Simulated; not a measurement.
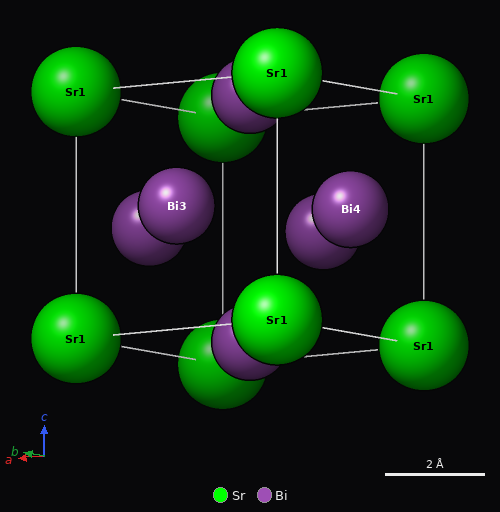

Starting structure of solid SrBi3 (set up in Pm-3m). The picture is a spheres-only view of the cell of the calculation, seen from a free direction.

Theory: DFT PBE+D3(BJ), scalar-relativistic, plane waves, PAW.

The input:
```yaml
crystal:
  lattice:
    - [5.05221891, 0.0, 0.0]
    - [0.0, 5.05221891, 0.0]
    - [0.0, 0.0, 5.05221891]
  atoms:
    - { symbol: Sr, position: [0.0, 0.0, 0.0] }
    - { symbol: Bi, position: [0.5, 0.5, 0.0] }
    - { symbol: Bi, position: [0.5, 0.0, 0.5] }
    - { symbol: Bi, position: [0.0, 0.5, 0.5] }
basis:
  ecutwfc: 420
kpoints:
  mp_grid: { grid: [10, 10, 10] }
hamiltonian:
  xc: pbe
  dispersion: d3bj
scf:
  occupations: { method: gaussian, width: 0.1 }
output:
  forces: true
  stress: true
  eigenvalues: true
relax:
  adjacent_minimum: "off"
  f_tol: 0.01
  max_steps: 80
  cell: { stress_tol: 0.05 }
```

Command:
```bash
dft run input.yaml --threads 1 --pin off --max-ram 2048MiB --backend cpu --events-out ev --progress --plain --runs-dir out
```

Predict the outcome.

No atom moves by more than 0.005 Å relative to the cell. The volume changes by −3.5 %, with a = b = c 5.052 → 4.992 Å (−1.2 %). Near-neighbour distances that change, for instance: Sr1–Bi2 3.572 → 3.530 Å. The space group stays Pm-3m (No. 221). After 2 accepted moves (3 points after the start) the energy has fallen by 5.9 meV per atom. All forces vanish by symmetry, so only the cell relaxes. Pressure: −1.59 GPa at the start and −0.02 GPa at the end. The SCF was repeated once at an unchanged geometry on a basis and grid sized afresh for the cell, which shifted the energy by 0.2 meV per atom at most. Cost: 54 s on 1 thread of Arm Neoverse V1 (shared host), peak memory 0.48 GiB.

After the run, drawn alike:

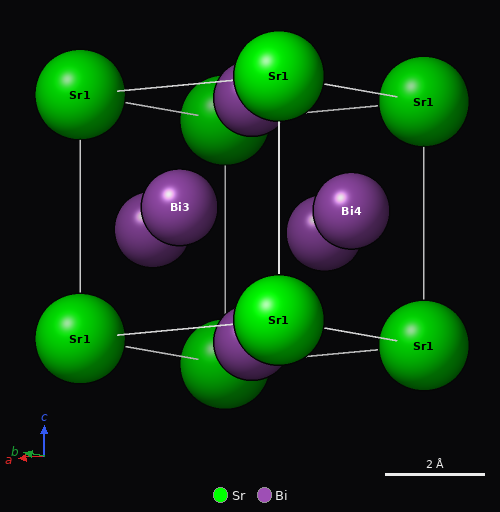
